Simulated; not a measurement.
# LiBr: band-structure calculation

- system: LiBr (Fm-3m, 2 atoms in the cell)
- method: DFT, PBE, all-electron LAPW, scalar-relativistic, no spin polarisation

The structure derives from an entry of the Crystallography Open Database. Its volume is 0.80 times that of the source entry. It belongs to a series of runs on one base structure; here: volume scaled by 0.8, LAPW. Figures and captions count atoms from 1; the log counts them from 0 in places.

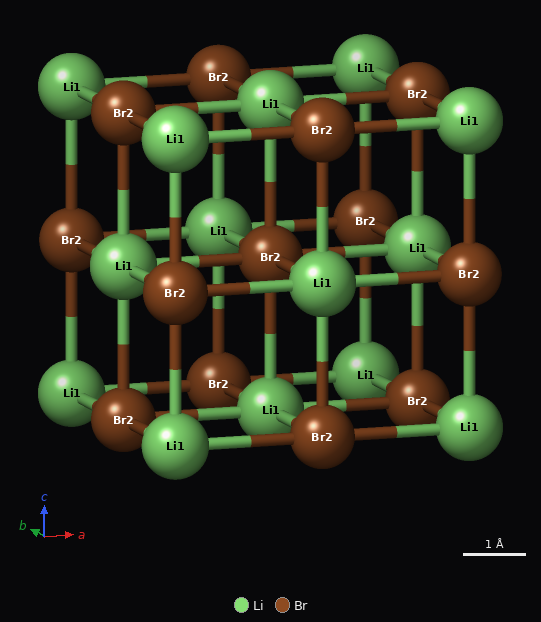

*The structure (ball-and-stick view of the cell 4 times as large as that of the calculation, set on its symmetry axes, seen slightly off an axis; atoms are numbered from 1 in the order of the input).*

## Key numbers

- outcome: converged
- space group (tolerance 0.01 Å): Fm-3m (225)
- electrons in bands: 28
- free energy: −71132.7215 eV
- Fermi energy: 8.999 eV
- gap on the k-point mesh: 5.76 eV
- pressure: 9.66 GPa
- largest force (length of the vector): under 0.001 eV/Å
- hardware: 1 thread of Arm Neoverse V2, 24 GiB of memory available, shared host
- wall time: 4 s
- peak memory: 0.24 GiB

The cell is under a pressure of 9.7 GPa at this level, so it is not at its volume of zero pressure.

## Input file
```yaml
crystal:
  lattice:
    - [0.0, 2.553477265, 2.553477265]
    - [2.553477265, 0.0, 2.553477265]
    - [2.553477265, 2.553477265, 0.0]
  atoms:
    - { symbol: Li, position: [0.0, 0.0, 0.0] }
    - { symbol: Br, position: [0.5, 0.5, 0.5] }
kpoints:
  mp_grid: { grid: [9, 9, 9] }
  band_path:
    path:
      - [0.0, 0.0, 0.0]
      - [0.5, 0.0, 0.5]
      - [0.625, 0.25, 0.625]
      - [0.375, 0.375, 0.75]
      - [0.0, 0.0, 0.0]
      - [0.5, 0.5, 0.5]
      - [0.5, 0.25, 0.75]
      - [0.5, 0.0, 0.5]
    npoints: 6
scf:
  occupations: { method: fermi_dirac, width: 0.03 }
hamiltonian:
  xc: pbe
  pseudopotentials: { kind: all_electron, lapw: { basis_error: 0.001 } }
output:
  forces: true
  stress: true
  eigenvalues: true
  populations: true
```

Launch command:
```bash
dft run input.yaml --threads 1 --pin off --max-ram 2048MiB --backend cpu --events-out ev --progress --plain --runs-dir out
```

## Log
```
Li: projections on atomic orbitals take those of the free atom 1s2 2s1, of charge +0.00 (hamiltonian.pseudopotentials.projection_atoms)
Br: projections on atomic orbitals take those of the free atom 1s2 2s2 2p6 3s2 3p6 3d10 4s2 4p5, of charge +0.00 (hamiltonian.pseudopotentials.projection_atoms)
LAPW: plane waves up to 6.715 Å⁻¹, error target 1.0e-3 eV per atom; small_component_spin mean_spin; Li in spheres of 1.093 Å, 3 of its electrons in bands, Dirac shells []; Br in spheres of 1.460 Å, 25 of its electrons in bands, Dirac shells [] (how accurate: hamiltonian.pseudopotentials.lapw.basis_error, Limitations)
Engine: dft, aarch64-unknown-linux-gnu
Pseudopotentials: kind: all_electron
Pseudopotential: Li, LAPW, valence charge 3, lapw/all_electron/scalar/gaussian/Li, Koelling and Harmon's equation, gaussian nucleus
Pseudopotential: Br, LAPW, valence charge 25, lapw/all_electron/scalar/gaussian/Br, Koelling and Harmon's equation, gaussian nucleus
Functional definition: PBE
  parameter kappa = 0.804
  parameter beta = 0.06672455060314922
  exchange = pbe_x(kappa = kappa, mu = beta*pi^2/3)
  correlation = pbe_c(beta = beta)
Crystal: 2 atoms, lattice volume = 33.299 Å³
Basis set: ecut = 171.80139309819586 eV, 169 PW (Γ), exchange–correlation at level 2
Bands: 18, of which v1, the nominal top of the filled ones, is band 14 counted from 1 (13 counted from 0)
Symmetry: 48 space group operations
Space group: Fm-3m (ITA 225), of the structure as read, at distance tolerance 3.2e-5 Å
k-points: 35 of 729
Non-local potential: Li, projectors of the file, none
Non-local potential: Br, projectors of the file, none
Initial density: superposition of atomic densities (chi_scale 0.1, normalization cell, long waves kept (reshape's long-wave potential 0.00 eV rms))
Initial wavefunctions: plane waves of lowest kinetic energy (no species holds an atomic orbital)
Functional: x = pbe(κ = 0.804, μ = 0.2195149727645171), c = pbe(β = 0.06672455060314922)
iter 1 solved again at ethr=2.84e-4 eV; its pass at ethr=1.00e-1 eV (dr2=7.95e-2 eV) is discarded
SCF iter   1: F=—  HF=-71132.733000 eV  |F-HF|=—  |Δ(HF+E_count)|=         —  Δρ=1.34e-2  dr2=7.93e-2  ethr=2.84e-4  ⟨swp⟩=2.6  Hψ=4036  notcnv=0
preconditioner: auto → none  [insulator: Δε(μ)=5.863 eV  Ē_g=14.186 eV  σ=0.030 eV  W_gap=1.00  n_scr=14 (ndim 8)  ℏωp=18.2 eV  f_vac=0.000  D(μ)=0.00/eV (n_scr^D=0)  ε∞_Penn≈2.6]
SCF iter   2: F=—  HF=-71132.715902 eV  |F-HF|=—  |Δ(HF+E_count)|=   1.71e-2  Δρ=5.01e-3  dr2=1.02e-2  ethr=2.83e-4  ⟨swp⟩=2.0  Hψ=1891  notcnv=0
iter 3 solved again at ethr=3.46e-6 eV; its pass at ethr=3.65e-5 eV (dr2=9.68e-4 eV) is discarded
SCF iter   3: F=—  HF=-71132.720793 eV  |F-HF|=—  |Δ(HF+E_count)|=   4.89e-3  Δρ=1.55e-3  dr2=9.69e-4  ethr=3.46e-6  ⟨swp⟩=2.0  Hψ=3158  notcnv=0
SCF iter   4: F=—  HF=-71132.721467 eV  |F-HF|=—  |Δ(HF+E_count)|=         —  Δρ=2.59e-4  dr2=2.42e-5  ethr=3.46e-6  ⟨swp⟩=2.8  Hψ=1863  notcnv=0
the basis was enlarged: its passes take 46.6 KiB over the memory plan, 1 of 1 planned eigensolver slots
SCF iter   5: F=—  HF=-71132.721498 eV  |F-HF|=—  |Δ(HF+E_count)|=   3.09e-5  Δρ=3.19e-5  dr2=3.30e-7  ethr=8.63e-8  ⟨swp⟩=3.0  Hψ=1846  notcnv=0
SCF iter   6: F=-71132.721500 eV  HF=-71132.721500 eV  |F-HF|=7.51e-9  |Δ(HF+E_count)|=   1.33e-6  Δρ=2.46e-6  dr2=7.00e-10  ethr=1.18e-9  ⟨swp⟩=3.0  Hψ=1880  notcnv=0
SCF 1 converged in 6 iterations: F = -71132.721500 eV  dr2 = 7.00e-10
```

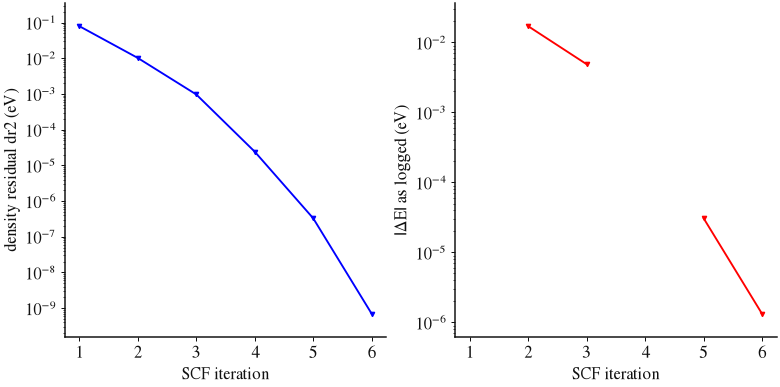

*Convergence of the self-consistent field: density residual dr2 and size of the energy change against the SCF iteration.*

The residual falls at every step.

```
NSCF: frozen V_eff on 43 k-points
SCF converged after 6 iterations
Free energy (F): -71132.721500 eV
Harris-Foulkes:  -71132.721500 eV  (|F-HF|=7.51e-9)
Internal energy: -71132.721500 eV  (E = F + TS)
E sigma→0 (E₀):  -71132.721500 eV
Fermi energy:    8.998925 eV
--- Per-component energies (eV) ---
  E_band       = -2003.218451
  E_kinetic    = 72918.843643
  E_xc         = -2564.876744
  E_electrostatic = -141486.688399  (all electrons and nuclei)
  E_smearing   = -0.000000  (= −TS)
  E_closure    = 0.000000  (closes the sum)
  E_atoms      = -71126.312548  (free atoms, spherical and without spin; not in F)
  Σ components = -71132.721500   (vs F -71132.721500, Δ=0.00e0)
  Basis errors (estimates in eV, not in F): energy 4.1e-4 per atom: plane waves 3.7e-4 (1.9e-4 summed), levels above the bands 1.2e-117, relativity 3.9e-8, radial functions 4.2e-5, core shells 8.4e-15; eigenvalues (radial functions only) 1.4e-5; not estimated: angular momenta, meshes, grids; target (lapw.basis_error) 1.0e-3; muffin-tin radii Li 1.093 Å, Br 1.460 Å
--- Forces (eV/Å), atoms counted from 1 ---
  atom   1  Li    -0.00000000     0.00000000    -0.00000000
  atom   2  Br     0.00000000    -0.00000000     0.00000000
  max |Σ_I F_I| component: 1.82e-30 eV/Å
--- Stress (GPa, compression-positive) ---
        9.659642       0.000000      -0.000000
        0.000000       9.659642      -0.000000
       -0.000000      -0.000000       9.659642
  P = ⅓ Tr σ = 9.6596 GPa (96.596 kbar)
--- Band table (eV; the first three rows and the last of 35) ---
  k-point 0: bands = ["-224.3282", "-159.7450", "-159.7450", "-159.7450", "-53.0492", "-53.0492", "-53.0462", "-53.0462", "-53.0462", "-38.0751", "-8.2559", "6.1013", "6.1013", "6.1013", "12.2160", "16.7318", "16.7318", "16.7318"]
  k-point 1: bands = ["-224.3282", "-159.7450", "-159.7450", "-159.7450", "-53.0492", "-53.0492", "-53.0461", "-53.0461", "-53.0461", "-38.0747", "-8.1743", "5.4578", "6.0500", "6.0500", "12.6577", "16.1616", "16.7596", "16.7596"]
  k-point 2: bands = ["-224.3282", "-159.7450", "-159.7450", "-159.7450", "-53.0492", "-53.0492", "-53.0461", "-53.0461", "-53.0461", "-38.0737", "-7.9551", "4.1575", "5.9288", "5.9288", "12.7805", "15.7539", "15.7539", "16.5417"]
  k-point 34: bands = ["-224.3282", "-159.7450", "-159.7450", "-159.7450", "-53.0492", "-53.0491", "-53.0460", "-53.0459", "-53.0457", "-38.0705", "-7.1294", "2.8306", "3.2663", "4.5814", "14.5239", "15.0747", "15.5991", "17.1880"]
--- Löwdin populations: 2 sites ---
  site symbol       q [e]
     0     Li      2.3526
     1     Br     35.5713
  spilling = 0.002003 (of n_electrons = 38.000000)
```

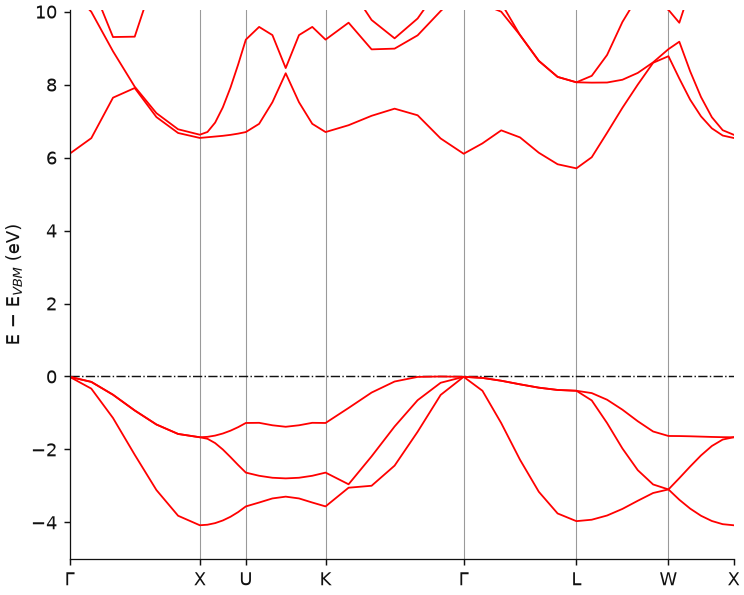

*Band structure along Γ–X–U–K–Γ–L–W–X, with energies from the valence-band top.*

There is a gap of 5.71 eV on this path, indirect, from between K and Γ to L.
